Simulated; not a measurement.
# Single-point calculation, with input and output: P

P (slab, 12 atoms in the cell), computed with DFT PBE, scalar-relativistic, plane waves, PAW, no spin polarisation.

The structure derives from an entry of the Crystallography Open Database. It belongs to a series of runs on one base structure; here: (0 0 1) slab cut from the bulk. Figures and captions count atoms from 1; the log counts them from 0 in places.

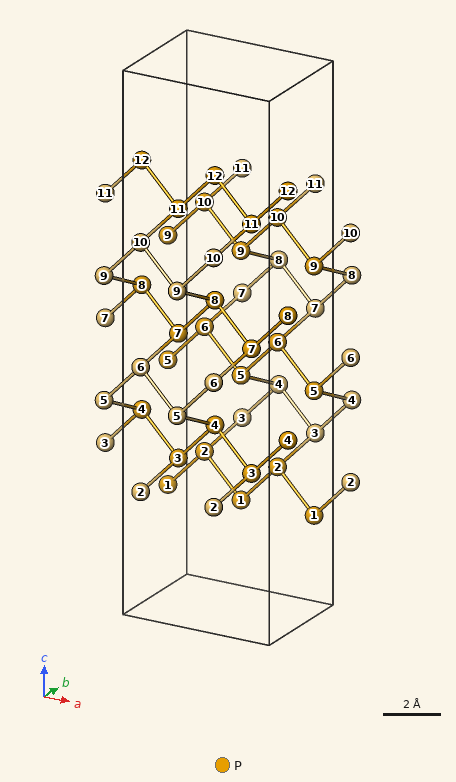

**Figure 1.** The structure as given in the input (ball-and-stick view of the 2 × 1 repeat of the cell, with the vacuum cut short, seen slightly off an axis; neighbours outside the cell are drawn fainter; atoms are numbered from 1 in the order of the input). An atom can appear more than once, as a periodic image. Near neighbours in the periodic cell (some may lie outside the picture): P has 2 P at 2.23 Å; P has 3 P at 2.23 to 2.26 Å.

## The input
```yaml
crystal:
  lattice:
    - [3.310432478, 0.0, 0.0]
    - [-1.655216239, 5.6427178935, 0.0]
    - [0.0, 0.0, 27.8868311752]
  atoms:
    - { symbol: P, position: [0.9059292215, 0.8118584429, 0.2689441462] }
    - { symbol: P, position: [0.4059292215, 0.8118584429, 0.3224604204] }
    - { symbol: P, position: [0.5940707785, 0.1881415571, 0.3506632329] }
    - { symbol: P, position: [0.0940707785, 0.1881415571, 0.4041795071] }
    - { symbol: P, position: [0.9059292215, 0.8118584429, 0.4323823195] }
    - { symbol: P, position: [0.4059292215, 0.8118584429, 0.4858985938] }
    - { symbol: P, position: [0.5940707785, 0.1881415571, 0.5141014062] }
    - { symbol: P, position: [0.0940707785, 0.1881415571, 0.5676176805] }
    - { symbol: P, position: [0.9059292215, 0.8118584429, 0.5958204929] }
    - { symbol: P, position: [0.4059292215, 0.8118584429, 0.6493367671] }
    - { symbol: P, position: [0.5940707785, 0.1881415571, 0.6775395796] }
    - { symbol: P, position: [0.0940707785, 0.1881415571, 0.7310558538] }
basis:
  ecutwfc: 420
kpoints:
  mp_grid: { grid: [11, 6, 1] }
hamiltonian:
  xc: pbe
scf:
  occupations: { method: gaussian, width: 0.05 }
output:
  forces: true
  stress: true
  eigenvalues: true
  write_density: true
  write_potential: true
  elf: true
  volumetric_format: npy
efield:
  axis: 3
  dipole_correction: true
  ramp_width: 0.04
```

Launched with:
```bash
dft run input.yaml --threads 1 --pin off --max-ram 2560MiB --backend cpu --events-out ev --progress --plain --runs-dir out
```

## The program's output
```
Warning: crystal.symmetry: narrowed to the stabiliser of the k-point mesh — unitary ops 2 → 1; excluded 1 operation that carries a point of the 11×6×1 mesh (shift [0, 0, 0]) off the mesh (the run samples exactly the mesh kpoints.mp_grid names, as under crystal.symmetry.detect: false, and its converged state has the mesh's symmetry, not the crystal's; ε∞, the Born charges and the force constants of a linear response (`dielectric:` by the response, `phonons.method: dfpt`) are averaged over those of the crystal's operations that the state keeps within a tolerance, where `mesh_tensors`, `unaveraged_element` or `gamma_mean_max_change_ev_ang2` stands beside them; a row that `dielectric.field_direction` solves alone is averaged likewise, with nothing beside; a Γ-centred mesh of equal divisions is mapped onto itself by every operation and keeps the whole group, as does a half-shifted one under kpoints.further_shifts: images)
Engine: dft, x86_64-unknown-linux-gnu
Pseudopotentials: kind: paw
Pseudopotential: P, paw, valence charge 5, recommended cutoff 420 eV (normal), P.paw
Functional definition: PBE
  parameter kappa = 0.804
  parameter beta = 0.06672455060314922
  exchange = pbe_x(kappa = kappa, mu = beta*pi^2/3)
  correlation = pbe_c(beta = beta)
Crystal: 12 atoms, lattice volume = 520.921 Å³
Basis set: ecut = 420 eV, 10239 PW (Γ), exchange–correlation on 48×80×384 points (8 copies of the dense FFT grid, shifted against one another)
Bands: 42, of which v1, the nominal top of the filled ones, is band 30 counted from 1 (29 counted from 0)
Symmetry: 1 space group operations
k-points: 34 of 66 (time reversal used)
Non-local potential: P, projectors of the file, l = 0: 2, l = 1: 2, l = 2: 2
PAW form: soft (Blöchl's): semilocal exchange-correlation on the pseudo side does not see the compensation charge
PAW one-centre angular grid: P, 110 points (default); XC on 64 Gauss nodes
Initial density: superposition of atomic densities (neutral atoms: chi_scale 0, normalization atom), corrected by the library's trained network
Initial wavefunctions: pseudopotential atomic-orbital guess
Functional: x = pbe(κ = 0.804, μ = 0.2195149727645171), c = pbe(β = 0.06672455060314922)
SCF iter   1: F=—  HF=-9066.374924 eV  |F-HF|=—  |Δ(HF+E_count)|=         —  Δρ=2.73e-3  dr2=7.48e-2  ethr=1.77e-3  p=0.000 e·Å  D=6.76e-14 V/Å  ΔV_dip=-0.00 eV  dr2_dipole=1.27e-6  V_vac-E_F(+/−)=5.54/5.54 eV  ⟨swp⟩=8.5  Hψ=8695  notcnv=0  defer=74
efield: sawtooth ramp at fractional position 0.9800 (placed from the atoms, in the widest stretch of the axis that holds none; the zero of the levels goes with the place), width 0.0400; the density the first Hamiltonian is built on has a dipole p = 0.000 e·Å; the dipole correction subtracts the counter field D = 6.76e-14 V/Å, which shifts the + side's vacuum level by -0.00 eV against the − side's; the planar-averaged density in the ramp window peaks in size at 7.1e-6 e/Å³
preconditioner: auto → LDOS  [metal: Δε(μ)=0.008 eV  Ē_g=8.496 eV  σ=0.050 eV  W_gap=0.09  n_scr=42 (ndim 8)  ℏωp=12.6 eV  f_vac=0.451  D(μ)=9.40/eV (n_scr^D=42)  β→1.0]
SCF iter   2: F=—  HF=-9066.363381 eV  |F-HF|=—  |Δ(HF+E_count)|=   1.15e-2  Δρ=1.24e-3  dr2=1.37e-2  ethr=1.25e-4  p=-0.000 e·Å  D=-7.83e-6 V/Å  ΔV_dip=0.00 eV  dr2_dipole=1.16e-6  V_vac-E_F(+/−)=5.33/5.33 eV  ⟨swp⟩=3.1  Hψ=2989  notcnv=0  defer=154
SCF iter   3: F=—  HF=-9066.361311 eV  |F-HF|=—  |Δ(HF+E_count)|=   2.07e-3  Δρ=4.05e-4  dr2=3.01e-3  ethr=2.28e-5  p=-0.000 e·Å  D=-2.81e-6 V/Å  ΔV_dip=0.00 eV  dr2_dipole=1.11e-7  V_vac-E_F(+/−)=5.34/5.34 eV  ⟨swp⟩=2.2  Hψ=2341  notcnv=0  defer=154
SCF iter   4: F=—  HF=-9066.361025 eV  |F-HF|=—  |Δ(HF+E_count)|=   2.86e-4  Δρ=1.81e-4  dr2=4.12e-4  ethr=5.01e-6  p=-0.000 e·Å  D=-7.73e-7 V/Å  ΔV_dip=0.00 eV  dr2_dipole=7.71e-9  V_vac-E_F(+/−)=5.32/5.32 eV  ⟨swp⟩=2.4  Hψ=2186  notcnv=0  defer=154
SCF iter   5: F=—  HF=-9066.360973 eV  |F-HF|=—  |Δ(HF+E_count)|=   5.22e-5  Δρ=1.01e-4  dr2=1.13e-4  ethr=6.87e-7  p=-0.000 e·Å  D=-3.10e-7 V/Å  ΔV_dip=0.00 eV  dr2_dipole=3.41e-10  V_vac-E_F(+/−)=5.30/5.30 eV  ⟨swp⟩=2.0  Hψ=2012  notcnv=0  defer=154
SCF iter   6: F=—  HF=-9066.360966 eV  |F-HF|=—  |Δ(HF+E_count)|=   7.14e-6  Δρ=5.52e-5  dr2=4.05e-5  ethr=1.88e-7  p=0.000 e·Å  D=1.03e-8 V/Å  ΔV_dip=-0.00 eV  dr2_dipole=5.99e-10  V_vac-E_F(+/−)=5.30/5.30 eV  ⟨swp⟩=2.8  Hψ=2221  notcnv=0  defer=154
SCF iter   7: F=—  HF=-9066.361052 eV  |F-HF|=—  |Δ(HF+E_count)|=   8.57e-5  Δρ=3.06e-5  dr2=1.35e-5  ethr=6.74e-8  p=0.000 e·Å  D=1.69e-7 V/Å  ΔV_dip=-0.00 eV  dr2_dipole=9.89e-11  V_vac-E_F(+/−)=5.30/5.30 eV  ⟨swp⟩=2.3  Hψ=1921  notcnv=0  defer=154
SCF iter   8: F=—  HF=-9066.361051 eV  |F-HF|=—  |Δ(HF+E_count)|=   9.16e-7  Δρ=1.43e-5  dr2=6.96e-6  ethr=2.24e-8  p=-0.000 e·Å  D=-8.47e-9 V/Å  ΔV_dip=0.00 eV  dr2_dipole=2.40e-11  V_vac-E_F(+/−)=5.30/5.30 eV  ⟨swp⟩=2.2  Hψ=1959  notcnv=0  defer=154
SCF iter   9: F=—  HF=-9066.361050 eV  |F-HF|=—  |Δ(HF+E_count)|=   6.02e-7  Δρ=6.93e-6  dr2=1.49e-6  ethr=1.16e-8  p=-0.000 e·Å  D=-1.52e-8 V/Å  ΔV_dip=0.00 eV  dr2_dipole=1.01e-10  V_vac-E_F(+/−)=5.30/5.30 eV  ⟨swp⟩=2.5  Hψ=1880  notcnv=0  defer=154
SCF iter  10: F=—  HF=-9066.361050 eV  |F-HF|=—  |Δ(HF+E_count)|=   1.05e-7  Δρ=3.78e-6  dr2=4.14e-7  ethr=2.48e-9  p=-0.000 e·Å  D=-5.01e-8 V/Å  ΔV_dip=0.00 eV  dr2_dipole=1.85e-11  V_vac-E_F(+/−)=5.30/5.30 eV  ⟨swp⟩=2.0  Hψ=1747  notcnv=0  defer=154
SCF iter  11: F=-9066.361050 eV  HF=-9066.361050 eV  |F-HF|=5.64e-8  |Δ(HF+E_count)|=   1.32e-8  Δρ=2.01e-6  dr2=8.73e-8  ethr=1.67e-10  p=-0.000 e·Å  D=-7.67e-10 V/Å  ΔV_dip=0.00 eV  dr2_dipole=5.56e-12  V_vac-E_F(+/−)=5.30/5.30 eV  ⟨swp⟩=20.1  Hψ=15080  notcnv=0
SCF 1 converged in 11 iterations: F = -9066.361050 eV  dr2 = 8.73e-8
  greatest PAW one-centre occupation: 0.823 electrons in one spin orbital (limit 2), on the P atom at site 0 (counted from 0), in its partial waves of l = 0
```

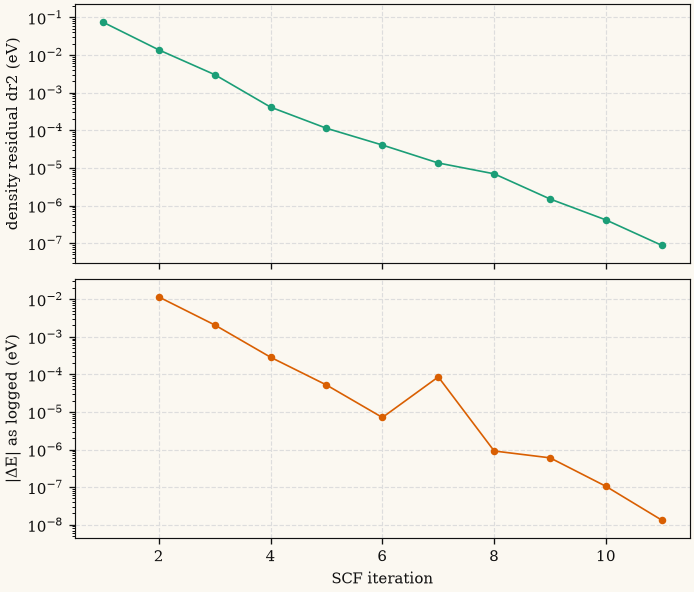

**Figure 2.** Convergence of the self-consistent field: density residual dr2 and size of the energy change against the SCF iteration. The residual falls at every step.

```
WARN: The output density's exchange-correlation potential varies sharply where the density is thin. Do not read a vacuum level from v_tot or v_xc, or from such a field of the output density. On a cell that repeats whose density bears no net charge and no dipole along the vacuum's axis use v_es (v_loc + v_h of the components); under efield.dipole_correction with no amplitude use v_es + v_field, which holds any external_charges[].barrier, or the levels of the report's work_function block, which leave it out; under a non-zero efield.amplitude the vacuum is tilted and has no level; on a cell that repeats and bears such a dipole with no correction it is tilted too, and efield.dipole_correction with no amplitude gives each side of its ramp a level where efield: is served; in a cell that repeats whose density bears a net charge (total_charge, or a fill off its count) it is curved and has none; of a slab under crystal.periodic whose density bears no net charge use v_es, which has a level on each side, short of where the two are joined; of another it falls or rises all the way out and has none; of a slab beside external_charges read slab_vacuum_level instead, which it has where they leave it neutral. The grid or the basis barely resolves most such structure, and the values can differ between equally converged runs; as a rule a tighter scf.convergence.dr2_threshold does not remove it. Where the density itself ripples (under the LDA too) a higher basis.ecutwfc lessens it. The files hold the spikes' plane waves up to the density's cutoff. Files: v_tot_of_output_density and the like, and their columns of v_z.tsv (output.write_potential); v_xc_of_output_density and the like, and their columns of v_comp_z.tsv (output.write_potential_components). Measured: with its Gaussian average of σ = 0.25 Å subtracted twice, the exchange-correlation potential is over 0.1 eV at 902 of the grid points where the equally averaged density (valence and model cores) is under 1e-3 e/Å³, and 0.651 eV at the most among them, at an averaged density of 9.4e-4 e/Å³. The input density's (outcome.potential() and, of a run that writes arrays, v_tot and v_xc) is over 0.1 eV, so measured, at 902 points of its own thin density, 0.651 eV at the most. See output.write_potential in the manual, Limitations
SCF converged after 11 iterations
Free energy (F): -9066.361050 eV
Harris-Foulkes:  -9066.361050 eV  (|F-HF|=5.64e-8)
Internal energy: -9066.349110 eV  (E = F + TS)
E sigma→0 (E₀):  -9066.355080 eV
Entropy (-TS):   -0.011940 eV (-0.995 meV/atom)
Fermi energy:    0.168290 eV
Dipole field:    D = 0.000002 V/Å  (p = 0.000006 e·Å, saw-weighted, corrected)
Work function:   Φ+ = 5.2991 eV   Φ− = 5.2991 eV
Levels:          The Fermi level and band energies are counted from a zero that moves with the ramp; work functions are not
--- Per-component energies (eV) ---
  E_band       = -352.544560
  E_kinetic    = 828.549478
  E_local      = -21788.517442  (includes V_loc(G=0)·N_el)
  E_nonlocal   = 405.910528
  E_hartree    = 10504.262936
  E_xc         = -728.827720
  E_vxc        = -716.914936  (∫ρ·V_xc dr)
  E_paw        = -6831.643332  (= ΣΔE_a)
  E_vpaw       = -90.128514  (= ΣTr[D̂ρ^β])
  E_aug_tail   = 0.000038  (compensation charges beyond the density's cutoff)
  E_efield     = 0.000000  (sawtooth field / dipole correction)
  E_vefield    = 0.000000  (∫n·V_field dr)
  E_ewald      = 8543.916404
  E_smearing   = -0.011940  (= −TS)
  E_closure    = 0.000000  (closes the sum)
  Σ components = -9066.361050   (vs F -9066.361050, Δ=0.00e0)
--- Forces (eV/Å), atoms counted from 1 ---
  atom   1  P      0.00002528    -0.03459708     1.31517409
  atom   2  P     -0.00006201    -0.10339602    -1.33520209
  atom   3  P      0.00007137     0.05779613     0.15566478
  atom   4  P     -0.00001941     0.00563275    -0.03440960
  atom   5  P     -0.00006506     0.23112634    -0.03958103
  atom   6  P      0.00001530    -0.18264683    -0.00170514
  atom   7  P     -0.00001529     0.18264626     0.00170269
  atom   8  P      0.00006506    -0.23111845     0.03957589
  atom   9  P      0.00001939    -0.00564050     0.03441497
  atom  10  P     -0.00007135    -0.05779681    -0.15566602
  atom  11  P      0.00006199     0.10339555     1.33520408
  atom  12  P     -0.00002528     0.03459816    -1.31517354
  max |Σ_I F_I| component: 9.08e-7 eV/Å
--- Stress (GPa, compression-positive) ---
       -1.032849      -0.000204       0.000009
       -0.000204       0.064857       0.070789
        0.000009       0.070789      -1.442375
  P = ⅓ Tr σ = -0.8035 GPa (-8.035 kbar)
--- Band table (eV; the first three rows and the last of 34) ---
  k-point 0: bands = ["-14.9043", "-14.3993", "-13.7921", "-13.1321", "-12.4665", "-12.3013", "-9.0732", "-8.6836", "-8.1211", "-7.3956", "-6.5608", "-5.1928", "-5.1683", "-4.4459", "-3.7880", "-3.7779", "-3.2578", "-2.8573", "-2.7750", "-2.6242", "-2.4417", "-2.1057", "-1.8412", "-1.6386", "-1.6266", "-1.5511", "-1.4963", "-0.8305", "-0.6391", "0.0392", "0.4604", "1.7504", "1.9637", "2.0043", "2.0740", "2.3841", "2.6685", "2.7205", "3.2019", "3.3646", "3.5164", "3.7838"]
  k-point 1: bands = ["-14.8813", "-14.3791", "-13.7788", "-13.1352", "-12.4885", "-12.3482", "-9.0949", "-8.7415", "-8.1865", "-7.4684", "-6.5923", "-5.2437", "-5.1035", "-4.3014", "-3.8365", "-3.5391", "-3.2756", "-2.8711", "-2.6579", "-2.5223", "-2.4476", "-2.0951", "-1.7321", "-1.6256", "-1.6089", "-1.5538", "-1.3298", "-0.7863", "-0.6280", "0.1125", "0.5218", "1.7082", "1.9388", "1.9958", "2.1006", "2.2823", "2.6690", "2.7395", "3.2051", "3.2508", "3.3841", "3.8038"]
  k-point 2: bands = ["-14.8329", "-14.3367", "-13.7517", "-13.1447", "-12.5351", "-12.4408", "-9.1371", "-8.8486", "-8.3017", "-7.5983", "-6.6701", "-5.3952", "-4.8615", "-4.1556", "-3.7702", "-3.3093", "-3.1541", "-2.8977", "-2.6549", "-2.4594", "-2.0767", "-2.0431", "-1.6513", "-1.6003", "-1.5727", "-1.3269", "-0.9646", "-0.6285", "-0.5252", "0.2083", "0.6671", "1.6205", "1.6235", "1.9956", "2.0837", "2.1794", "2.4719", "2.7338", "2.8278", "3.2104", "3.4115", "3.4240"]
  k-point 33: bands = ["-12.5878", "-12.2022", "-11.8490", "-11.6132", "-11.5778", "-9.9314", "-9.8365", "-9.8245", "-9.6861", "-9.3483", "-8.9391", "-8.9108", "-5.2207", "-5.0901", "-4.9325", "-4.7533", "-4.6764", "-4.2489", "-4.1484", "-3.6213", "-3.4295", "-2.8366", "-2.7171", "-2.3706", "-2.1725", "-1.8449", "-1.4656", "-1.2655", "-1.1349", "-0.0889", "0.0006", "1.3940", "1.6287", "1.9188", "2.1288", "2.4388", "2.6625", "2.7752", "3.0576", "3.2401", "3.4709", "3.5760"]
```

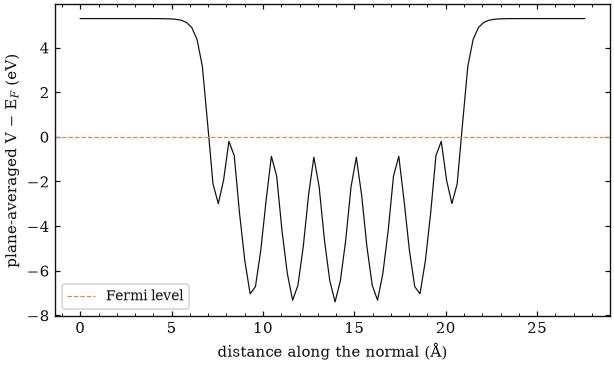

**Figure 3.** Plane average of the electrostatic potential energy of an electron across the cell, from the Fermi level. The vacuum level lies 5.30 eV above the Fermi level.

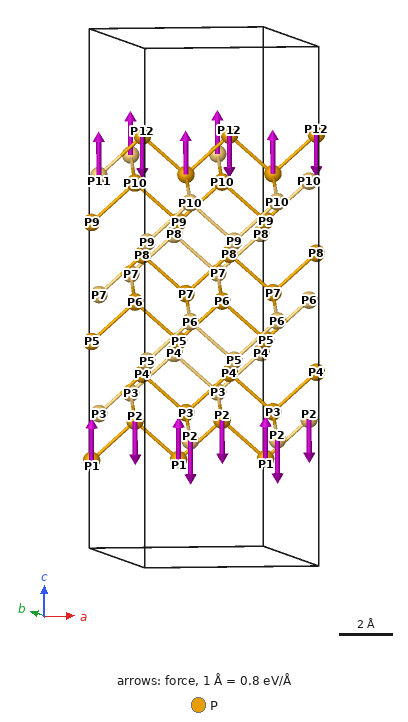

**Figure 4.** Forces on the atoms as pink arrows (ball-and-stick view of the 2 × 1 repeat of the cell, with the vacuum cut short, seen slightly off an axis; neighbours outside the cell are drawn fainter; atoms are numbered from 1 in the order of the input); the smallest are left out. The largest act on P2, P11 (1.34 eV/Å); P1, P12 (1.32 eV/Å). The geometry is not a stationary point of this energy.

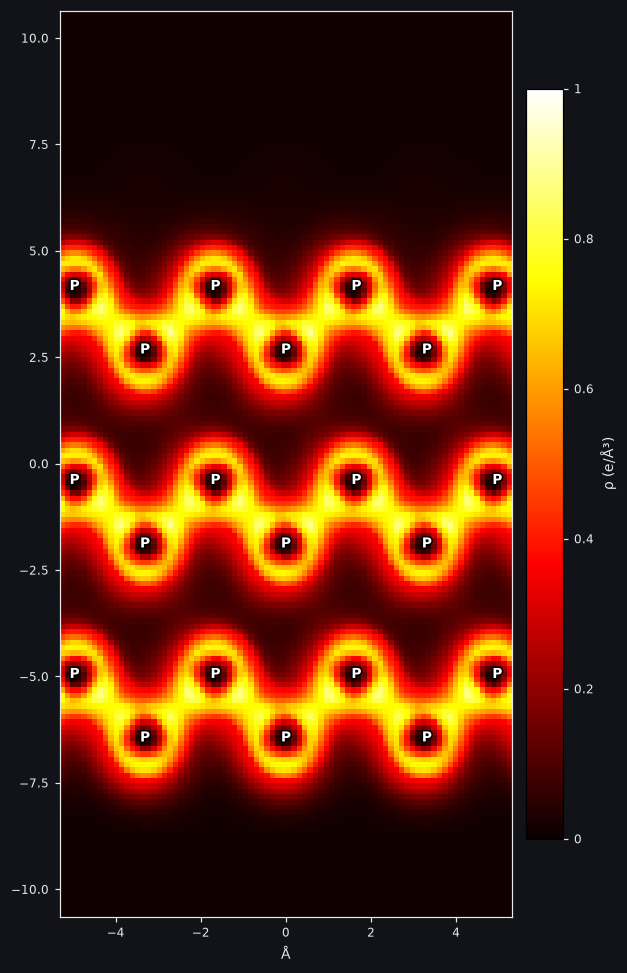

**Figure 5.** Valence charge density (pseudo) on the (010) plane of the calculation cell, a cut from vacuum to vacuum. P–P (2.23 Å): the density is about 0.74 e/Å³ at the midpoint, a local maximum along the line. The density dies away to nearly zero in the vacuum. The plotted fields are those of the smooth pseudo-waves, so they aren't physical inside the PAW spheres.

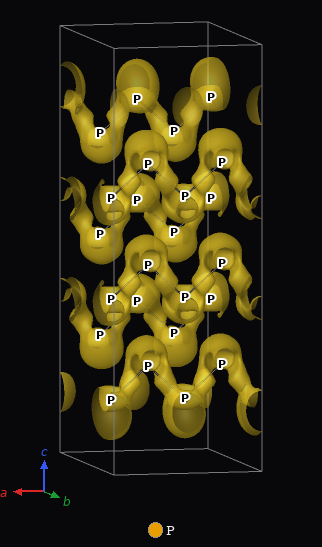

**Figure 6.** Isosurface of the electron localisation function at 0.75 (yellow), seen at an oblique angle. Core shells and regions of very low density are left out. Sticks mark near contacts. The ELF exceeds this value in channels that run through the cell in one direction, counted in one cell of 12 atoms.

## Key numbers

- outcome: converged
- electrons treated: 60
- free energy: −9066.3611 eV
- work function, top face: 5.30 eV
- work function, bottom face: 5.30 eV
- Fermi energy: 0.168 eV
- gap on the k-point mesh: none (metallic)
- work function (upper face): 5.30 eV
- largest force (length of the vector): 1.339 eV/Å
- hardware: 1 thread of Intel Xeon @ 2.50GHz (Skylake/Cascade Lake), 32 GiB of memory available, shared host
- wall time: 96 s
- peak memory: 0.91 GiB

## Notes

The program warns: the k-point mesh lowers the symmetry that the run can use; the exchange-correlation potential is rough where the density is thin.
